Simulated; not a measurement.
Single-point calculation of Ti

The run: single-point calculation of Ti (slab, 10 atoms in the cell). Method and program: DFT PBEsol, scalar-relativistic, plane waves, PAW, no spin polarisation.

The structure derives from an entry of the Crystallography Open Database. It belongs to a series of runs on one base structure; here: (1 0 1) slab cut from the bulk. Figures and captions count atoms from 1; the log counts them from 0 in places.

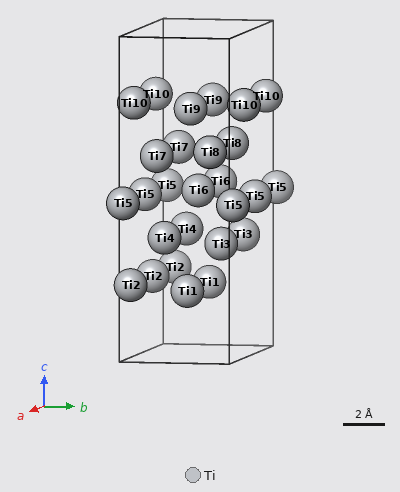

**Figure 1.** The structure (spheres-only view of the 2 × 1 repeat of the cell, with the vacuum cut short, seen slightly off an axis; atoms are numbered from 1 in the order of the input).

Results in brief

```tsv
quantity	value
outcome	converged
electrons treated	120
free energy	−24734.8614 eV
work function, top face	4.14 eV
work function, bottom face	4.14 eV
Fermi energy	4.185 eV
gap on the k-point mesh	none (metallic)
work function (upper face)	4.14 eV
largest force (length of the vector)	0.427 eV/Å
hardware	1 thread of Intel Xeon (Sapphire Rapids), 32 GiB of memory available, shared host
wall time	2 min
peak memory	1 GiB
```

Remarks

The program warns: the k-point mesh lowers the symmetry that the run can use; the exchange-correlation potential is rough where the density is thin.

Input file
```yaml
crystal:
  lattice:
    - [2.9004352004, 0.0, 0.0]
    - [-1.4502176002, 5.2332195203, 0.0]
    - [0.0, 0.0, 24.1816343537]
  atoms:
    - { symbol: Ti, position: [0.7881876815, 0.5763753629, 0.3101527337] }
    - { symbol: Ti, position: [0.0573862322, 0.1147724645, 0.325340515] }
    - { symbol: Ti, position: [0.403378986, 0.8067579721, 0.4012794215] }
    - { symbol: Ti, position: [0.6725775368, 0.3451550736, 0.4164672028] }
    - { symbol: Ti, position: [0.0185702906, 0.0371405812, 0.4924061093] }
    - { symbol: Ti, position: [0.2877688414, 0.5755376827, 0.5075938907] }
    - { symbol: Ti, position: [0.6337615952, 0.2675231903, 0.5835327972] }
    - { symbol: Ti, position: [0.9029601459, 0.8059202918, 0.5987205785] }
    - { symbol: Ti, position: [0.2489528997, 0.4979057994, 0.674659485] }
    - { symbol: Ti, position: [0.5181514505, 0.036302901, 0.6898472663] }
basis:
  ecutwfc: 420
kpoints:
  mp_grid: { grid: [12, 7, 1] }
hamiltonian:
  xc: pbesol
scf:
  occupations: { method: gaussian, width: 0.1 }
output:
  forces: true
  stress: true
  eigenvalues: true
  write_density: true
  write_potential: true
  elf: true
  volumetric_format: npy
efield:
  axis: 3
  dipole_correction: true
  ramp_width: 0.04
```

Run as:
```bash
dft run input.yaml --threads 1 --pin off --max-ram 2560MiB --backend cpu --events-out ev --progress --plain --runs-dir out
```

Log
```
Warning: crystal.symmetry: narrowed to the stabiliser of the k-point mesh — unitary ops 2 → 1; excluded 1 operation that carries a point of the 12×7×1 mesh (shift [0, 0, 0]) off the mesh (the run samples exactly the mesh kpoints.mp_grid names, as under crystal.symmetry.detect: false, and its converged state has the mesh's symmetry, not the crystal's; ε∞, the Born charges and the force constants of a linear response (`dielectric:` by the response, `phonons.method: dfpt`) are averaged over those of the crystal's operations that the state keeps within a tolerance, where `mesh_tensors`, `unaveraged_element` or `gamma_mean_max_change_ev_ang2` stands beside them; a row that `dielectric.field_direction` solves alone is averaged likewise, with nothing beside; a Γ-centred mesh of equal divisions is mapped onto itself by every operation and keeps the whole group, as does a half-shifted one under kpoints.further_shifts: images)
Engine: dft, x86_64-unknown-linux-gnu
Pseudopotentials: kind: paw
Pseudopotential: Ti, paw, valence charge 12, recommended cutoff 420 eV (normal), Ti.paw
Functional definition: PBEsol
  exchange = pbesol_x
  correlation = pbesol_c
Crystal: 10 atoms, lattice volume = 367.044 Å³
Basis set: ecut = 420 eV, 7117 PW (Γ), exchange–correlation on 40×80×324 points (8 copies of the dense FFT grid, shifted against one another)
Bands: 72, of which v1, the nominal top of the filled ones, is band 60 counted from 1 (59 counted from 0)
Symmetry: 1 space group operations
k-points: 43 of 84 (time reversal used)
Non-local potential: Ti, projectors of the file, l = 0: 3, l = 1: 2, l = 2: 3, l = 3: 1
PAW form: soft (Blöchl's): semilocal exchange-correlation on the pseudo side does not see the compensation charge
PAW frozen core: Ti, regenerated for the run's functional, and the local potential with it (the file was generated under x = pbe(κ = 0.804, μ = 0.2195149727645171), c = pbe(β = 0.06672455060314922))
PAW one-centre angular grid: Ti, 590 points (default); XC on 64 Gauss nodes
Initial density: superposition of atomic densities (neutral atoms: chi_scale 0, normalization atom), corrected by the library's trained network
Initial wavefunctions: pseudopotential atomic-orbital guess
Functional: x = pbesol(κ = 0.804, μ = 0.12345679012345678), c = pbesol(β = 0.046)
SCF iter   1: F=—  HF=-24734.905211 eV  |F-HF|=—  |Δ(HF+E_count)|=         —  Δρ=8.39e-3  dr2=4.88e-1  ethr=1.77e-3  p=0.000 e·Å  D=2.70e-13 V/Å  ΔV_dip=-0.00 eV  dr2_dipole=3.25e-8  V_vac-E_F(+/−)=4.03/4.03 eV  ⟨swp⟩=9.4  Hψ=14563  notcnv=0
efield: sawtooth ramp at fractional position 0.9800 (placed from the atoms, in the widest stretch of the axis that holds none; the zero of the levels goes with the place), width 0.0400; the density the first Hamiltonian is built on has a dipole p = 0.000 e·Å; the dipole correction subtracts the counter field D = 2.70e-13 V/Å, which shifts the + side's vacuum level by -0.00 eV against the − side's; the planar-averaged density in the ramp window peaks in size at 1.1e-4 e/Å³
preconditioner: auto → LDOS  [metal: Δε(μ)=0.012 eV  Ē_g=2.234 eV  σ=0.100 eV  W_gap=0.07  n_scr=58 (ndim 8)  ℏωp=12.3 eV  f_vac=0.470  D(μ)=15.25/eV (n_scr^D=132)  β→1.0]
SCF iter   2: F=—  HF=-24734.879854 eV  |F-HF|=—  |Δ(HF+E_count)|=   2.54e-2  Δρ=5.00e-3  dr2=1.53e-1  ethr=4.07e-4  p=0.000 e·Å  D=2.40e-5 V/Å  ΔV_dip=-0.00 eV  dr2_dipole=4.13e-6  V_vac-E_F(+/−)=4.22/4.22 eV  ⟨swp⟩=2.4  Hψ=5568  notcnv=0  defer=99
SCF iter   3: F=—  HF=-24734.862048 eV  |F-HF|=—  |Δ(HF+E_count)|=   1.78e-2  Δρ=1.76e-3  dr2=2.68e-2  ethr=1.27e-4  p=-0.000 e·Å  D=-1.60e-6 V/Å  ΔV_dip=0.00 eV  dr2_dipole=2.67e-8  V_vac-E_F(+/−)=4.17/4.17 eV  ⟨swp⟩=2.1  Hψ=4330  notcnv=0  defer=99
SCF iter   4: F=—  HF=-24734.861354 eV  |F-HF|=—  |Δ(HF+E_count)|=   6.94e-4  Δρ=5.11e-4  dr2=1.82e-3  ethr=2.24e-5  p=0.000 e·Å  D=1.07e-5 V/Å  ΔV_dip=-0.00 eV  dr2_dipole=1.73e-6  V_vac-E_F(+/−)=4.17/4.17 eV  ⟨swp⟩=2.0  Hψ=3402  notcnv=0  defer=99
SCF iter   5: F=—  HF=-24734.861229 eV  |F-HF|=—  |Δ(HF+E_count)|=   1.25e-4  Δρ=3.38e-4  dr2=1.26e-3  ethr=1.51e-6  p=0.000 e·Å  D=1.01e-5 V/Å  ΔV_dip=-0.00 eV  dr2_dipole=1.50e-7  V_vac-E_F(+/−)=4.17/4.17 eV  ⟨swp⟩=2.5  Hψ=4334  notcnv=0  defer=99
SCF iter   6: F=—  HF=-24734.861246 eV  |F-HF|=—  |Δ(HF+E_count)|=   1.73e-5  Δρ=7.88e-5  dr2=5.11e-5  ethr=1.05e-6  p=0.000 e·Å  D=1.19e-5 V/Å  ΔV_dip=-0.00 eV  dr2_dipole=3.50e-9  V_vac-E_F(+/−)=4.15/4.15 eV  ⟨swp⟩=2.0  Hψ=3285  notcnv=0  defer=99
SCF iter   7: F=—  HF=-24734.861360 eV  |F-HF|=—  |Δ(HF+E_count)|=   1.14e-4  Δρ=2.56e-5  dr2=4.69e-6  ethr=4.26e-8  p=0.000 e·Å  D=8.63e-6 V/Å  ΔV_dip=-0.00 eV  dr2_dipole=1.19e-8  V_vac-E_F(+/−)=4.15/4.15 eV  ⟨swp⟩=2.3  Hψ=4041  notcnv=0  defer=99
SCF iter   8: F=—  HF=-24734.861363 eV  |F-HF|=—  |Δ(HF+E_count)|=   2.85e-6  Δρ=1.10e-5  dr2=1.45e-6  ethr=3.91e-9  p=0.000 e·Å  D=4.85e-6 V/Å  ΔV_dip=-0.00 eV  dr2_dipole=1.60e-9  V_vac-E_F(+/−)=4.14/4.14 eV  ⟨swp⟩=2.5  Hψ=4317  notcnv=0  defer=99
SCF iter   9: F=—  HF=-24734.861364 eV  |F-HF|=—  |Δ(HF+E_count)|=   4.75e-7  Δρ=5.18e-6  dr2=3.25e-7  ethr=1.21e-9  p=0.000 e·Å  D=2.40e-6 V/Å  ΔV_dip=-0.00 eV  dr2_dipole=3.04e-11  V_vac-E_F(+/−)=4.14/4.14 eV  ⟨swp⟩=2.2  Hψ=4173  notcnv=0  defer=99
SCF iter  10: F=-24734.861364 eV  HF=-24734.861364 eV  |F-HF|=1.50e-8  |Δ(HF+E_count)|=   7.78e-8  Δρ=2.12e-6  dr2=3.47e-8  ethr=8.33e-11  p=0.000 e·Å  D=9.72e-7 V/Å  ΔV_dip=-0.00 eV  dr2_dipole=3.22e-11  V_vac-E_F(+/−)=4.14/4.14 eV  ⟨swp⟩=23.3  Hψ=24265  notcnv=0
SCF 1 converged in 10 iterations: F = -24734.861364 eV  dr2 = 3.47e-8
  greatest PAW one-centre occupation: 0.999 electrons in one spin orbital (limit 2), on the Ti atom at site 7 (counted from 0), in its partial waves of l = 0
```

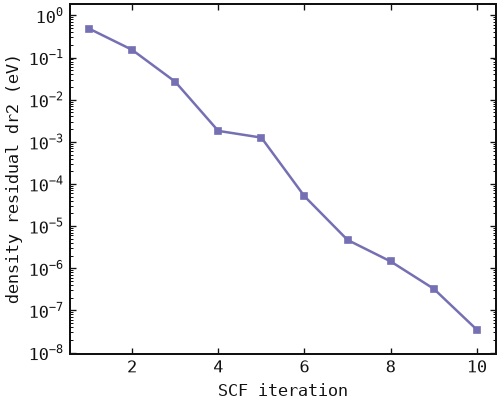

**Figure 2.** Convergence of the self-consistent field: density residual dr2 against the SCF iteration. The residual falls at every step.

```
WARN: The output density's exchange-correlation potential varies sharply where the density is thin. Do not read a vacuum level from v_tot or v_xc, or from such a field of the output density. On a cell that repeats whose density bears no net charge and no dipole along the vacuum's axis use v_es (v_loc + v_h of the components); under efield.dipole_correction with no amplitude use v_es + v_field, which holds any external_charges[].barrier, or the levels of the report's work_function block, which leave it out; under a non-zero efield.amplitude the vacuum is tilted and has no level; on a cell that repeats and bears such a dipole with no correction it is tilted too, and efield.dipole_correction with no amplitude gives each side of its ramp a level where efield: is served; in a cell that repeats whose density bears a net charge (total_charge, or a fill off its count) it is curved and has none; of a slab under crystal.periodic whose density bears no net charge use v_es, which has a level on each side, short of where the two are joined; of another it falls or rises all the way out and has none; of a slab beside external_charges read slab_vacuum_level instead, which it has where they leave it neutral. The grid or the basis barely resolves most such structure, and the values can differ between equally converged runs; as a rule a tighter scf.convergence.dr2_threshold does not remove it. Where the density itself ripples (under the LDA too) a higher basis.ecutwfc lessens it. The files hold the spikes' plane waves up to the density's cutoff. Files: v_tot_of_output_density and the like, and their columns of v_z.tsv (output.write_potential); v_xc_of_output_density and the like, and their columns of v_comp_z.tsv (output.write_potential_components). Measured: with its Gaussian average of σ = 0.25 Å subtracted twice, the exchange-correlation potential is over 0.1 eV at 3403 of the grid points where the equally averaged density (valence and model cores) is under 1e-3 e/Å³, and 0.833 eV at the most among them, at an averaged density of 1.3e-7 e/Å³. The input density's (outcome.potential() and, of a run that writes arrays, v_tot and v_xc) is over 0.1 eV, so measured, at 1 points of its own thin density, 0.107 eV at the most. See output.write_potential in the manual, Limitations
SCF converged after 10 iterations
Free energy (F): -24734.861364 eV
Harris-Foulkes:  -24734.861364 eV  (|F-HF|=1.50e-8)
Internal energy: -24734.776503 eV  (E = F + TS)
E sigma→0 (E₀):  -24734.818933 eV
Entropy (-TS):   -0.084861 eV (-8.486 meV/atom)
Fermi energy:    4.185013 eV
Dipole field:    D = 0.000007 V/Å  (p = 0.000013 e·Å, saw-weighted, corrected)
Work function:   Φ+ = 4.1406 eV   Φ− = 4.1408 eV
Levels:          The Fermi level and band energies are counted from a zero that moves with the ramp; work functions are not
--- Per-component energies (eV) ---
  E_band       = -2658.832194
  E_kinetic    = 2720.639007
  E_local      = -112521.936397  (includes V_loc(G=0)·N_el)
  E_nonlocal   = 97.932023
  E_hartree    = 54980.534128
  E_xc         = -962.509829
  E_vxc        = -1209.059795  (∫ρ·V_xc dr)
  E_paw        = -10226.371167  (= ΣΔE_a)
  E_vpaw       = -1707.459725  (= ΣTr[D̂ρ^β])
  E_aug_tail   = 0.001073  (compensation charges beyond the density's cutoff)
  E_efield     = 0.000000  (sawtooth field / dipole correction)
  E_vefield    = 0.000000  (∫n·V_field dr)
  E_ewald      = 41175.540814
  E_core_change = 1.393843  (= ΣΔE_core)
  E_smearing   = -0.084861  (= −TS)
  E_closure    = -0.000000  (closes the sum)
  Σ components = -24734.861364   (vs F -24734.861364, Δ=0.00e0)
--- Forces (eV/Å), atoms counted from 1 ---
  atom   1  Ti    -0.00009936    -0.10124924     0.39119035
  atom   2  Ti    -0.00021856     0.30302698     0.30093542
  atom   3  Ti     0.00061092    -0.21033168    -0.34838655
  atom   4  Ti    -0.00004406    -0.03900592    -0.34352543
  atom   5  Ti    -0.00080269     0.10678557     0.13478005
  atom   6  Ti     0.00080265    -0.10679105    -0.13479673
  atom   7  Ti     0.00004410     0.03901880     0.34353215
  atom   8  Ti    -0.00061100     0.21032782     0.34840781
  atom   9  Ti     0.00021851    -0.30300709    -0.30094605
  atom  10  Ti     0.00009925     0.10122354    -0.39119708
  max |Σ_I F_I| component: 6.06e-6 eV/Å
--- Stress (GPa, compression-positive) ---
       -2.493231      -0.002041       0.000132
       -0.002041      -1.800980      -0.221461
        0.000132      -0.221461      -1.367028
  P = ⅓ Tr σ = -1.8871 GPa (-18.871 kbar)
--- Band table (eV; the first three rows and the last of 43) ---
  k-point 0: bands = ["-52.4543", "-52.4539", "-52.3200", "-52.3143", "-52.2835", "-52.2258", "-52.1776", "-52.1558", "-52.1542", "-52.1511", "-29.0752", "-29.0463", "-28.9950", "-28.9933", "-28.9636", "-28.9497", "-28.9309", "-28.7844", "-28.7205", "-28.6684", "-28.6042", "-28.6041", "-28.5102", "-28.5066", "-28.5022", "-28.4737", "-28.4629", "-28.4601", "-28.4341", "-28.4114", "-28.4040", "-28.3918", "-28.3885", "-28.3635", "-28.3623", "-28.3199", "-28.3059", "-28.2952", "-28.2686", "-28.2488", "-1.7663", "-0.9551", "0.0949", "1.0458", "1.4726", "1.5940", "1.7020", "1.9713", "2.2472", "2.4695", "3.1608", "3.1741", "3.3856", "3.4825", "3.7928", "3.9311", "4.1249", "4.1787", "4.2187", "4.2539", "4.4623", "4.7547", "4.8421", "4.9742", "5.1029", "5.1500", "5.2026", "5.2502", "5.2918", "5.2921", "5.4146", "5.4177"]
  k-point 1: bands = ["-52.4519", "-52.4515", "-52.3206", "-52.3164", "-52.2803", "-52.2231", "-52.1780", "-52.1719", "-52.1564", "-52.1408", "-29.0582", "-29.0339", "-28.9999", "-28.9644", "-28.9469", "-28.9361", "-28.8983", "-28.7808", "-28.7315", "-28.6762", "-28.6073", "-28.6070", "-28.5505", "-28.5378", "-28.4955", "-28.4707", "-28.4697", "-28.4573", "-28.4290", "-28.4232", "-28.4037", "-28.3835", "-28.3828", "-28.3653", "-28.3541", "-28.3520", "-28.3005", "-28.2965", "-28.2866", "-28.2523", "-1.6318", "-0.8284", "0.2110", "1.1440", "1.4580", "1.4787", "1.6172", "1.8829", "2.2323", "2.4596", "2.9855", "3.3256", "3.4256", "3.4469", "3.6888", "3.8887", "4.0606", "4.1641", "4.2126", "4.2725", "4.4895", "4.7046", "4.7720", "4.9587", "5.0152", "5.0278", "5.0606", "5.1808", "5.1884", "5.2640", "5.3502", "5.3551"]
  k-point 2: bands = ["-52.4460", "-52.4458", "-52.3235", "-52.3216", "-52.2689", "-52.2158", "-52.1959", "-52.1806", "-52.1585", "-52.1350", "-29.0285", "-29.0086", "-28.9662", "-28.9209", "-28.8943", "-28.8806", "-28.8403", "-28.7748", "-28.7435", "-28.6949", "-28.6138", "-28.6131", "-28.6111", "-28.5962", "-28.5479", "-28.4854", "-28.4820", "-28.4546", "-28.4428", "-28.4247", "-28.4072", "-28.4035", "-28.3770", "-28.3626", "-28.3488", "-28.3462", "-28.3387", "-28.2998", "-28.2940", "-28.2630", "-1.2417", "-0.4652", "0.5371", "0.8770", "1.2307", "1.4145", "1.5903", "1.9152", "2.1768", "2.4136", "2.8370", "3.1244", "3.3676", "3.5338", "3.6810", "3.7862", "3.9092", "4.0157", "4.1266", "4.2768", "4.4296", "4.5721", "4.7307", "4.8372", "4.8651", "4.9428", "4.9541", "5.0649", "5.0764", "5.1641", "5.2192", "5.2360"]
  k-point 42: bands = ["-52.3957", "-52.3957", "-52.2755", "-52.2755", "-52.1798", "-52.1718", "-52.1580", "-52.1447", "-52.1362", "-52.1307", "-29.0258", "-29.0187", "-28.9862", "-28.9690", "-28.9522", "-28.9383", "-28.9031", "-28.8777", "-28.8511", "-28.8201", "-28.7701", "-28.7676", "-28.7389", "-28.7121", "-28.6829", "-28.6514", "-28.5972", "-28.5531", "-28.5474", "-28.5335", "-28.5219", "-28.5100", "-28.4959", "-28.4741", "-28.4395", "-28.4204", "-28.4173", "-28.3969", "-28.3809", "-28.3519", "1.6089", "1.7652", "1.7979", "1.8916", "2.0639", "2.1857", "2.2655", "2.3119", "2.4829", "2.6606", "2.6796", "2.8401", "3.1316", "3.2703", "3.2980", "3.4367", "3.4433", "3.6736", "3.8359", "4.1023", "4.2409", "4.3916", "4.5563", "4.6113", "4.6704", "4.7240", "4.9429", "5.0232", "5.1042", "5.2328", "5.4095", "5.5081"]
```

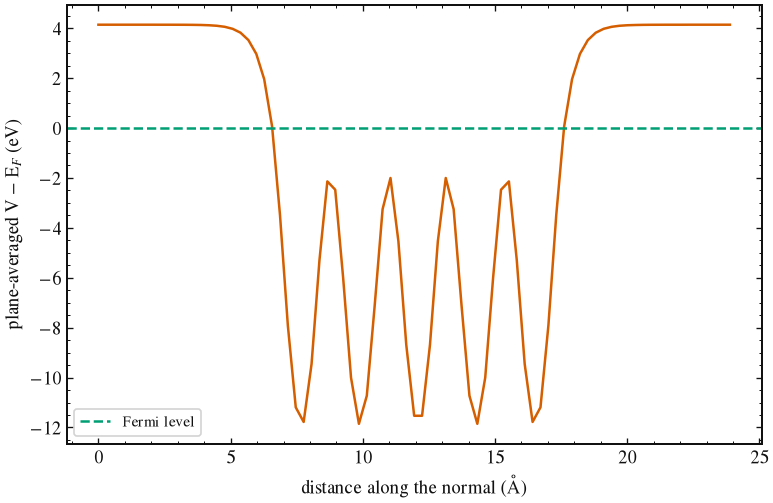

**Figure 3.** Plane average of the electrostatic potential energy of an electron across the cell, from the Fermi level. The vacuum level lies 4.14 eV above the Fermi level.

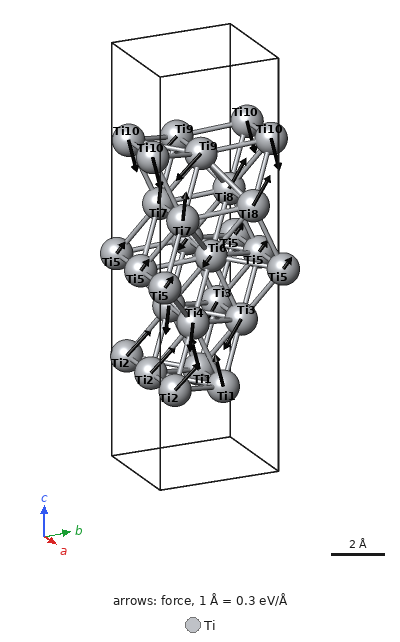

**Figure 4.** Forces on the atoms as black arrows (ball-and-stick view of the 2 × 1 repeat of the cell, with the vacuum cut short, seen slightly off an axis; atoms are numbered from 1 in the order of the input). The largest act on Ti2, Ti9 (0.43 eV/Å); Ti3, Ti8 (0.41 eV/Å); Ti1, Ti10 (0.40 eV/Å); Ti4, Ti7 (0.35 eV/Å), among others. The geometry is not a stationary point of this energy.

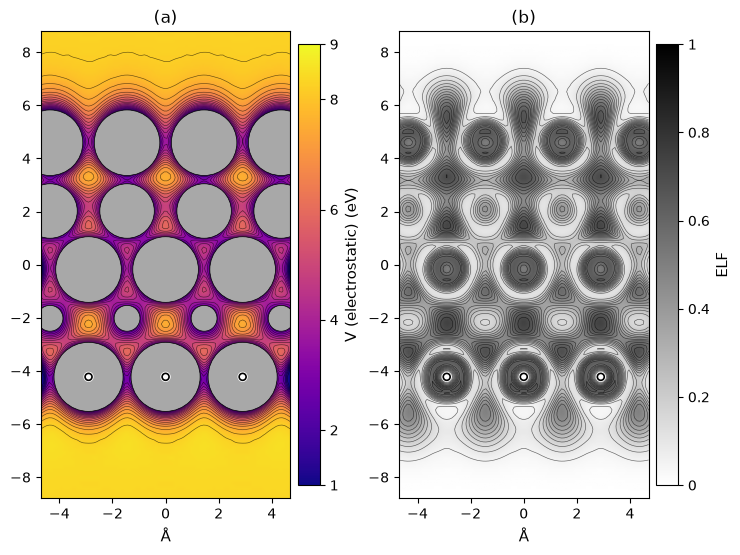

**Figure 5.** (a) electrostatic potential energy of an electron; (b) electron localisation function on the (010) plane of the calculation cell, a cut from vacuum to vacuum. Circles mark the nuclei in the plane (Ti). Grey discs, where drawn, cover atomic cores. The section cuts through Ti sites. Ti–Ti (2.90 Å): the ELF is about 0.25 at the midpoint; no shared electron pair. The strong features right at Ti lie inside the PAW spheres (semicore, d or f shells) and say nothing about bonding. Core electrons are frozen (PAW), so the fields are smoothed inside the atomic spheres.

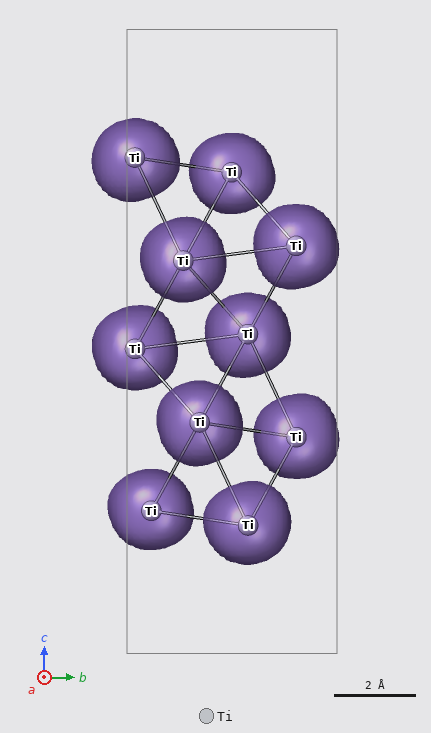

**Figure 6.** Isosurface of the valence pseudo-density at 0.3 e/Å³ (purple), seen along the a axis. Sticks mark near contacts. At this value the density breaks into separate islands; it holds about 80 % of the electrons treated as valence (semicore included). It is pinched off along the Ti–Ti (2.84 Å) and Ti–Ti (2.90 Å) contacts. On the grid the lowest density along these lines, outside the cores, is 0.2 e/Å³ (Ti–Ti, 2.84 Å) and 0.2 e/Å³ (Ti–Ti, 2.90 Å).
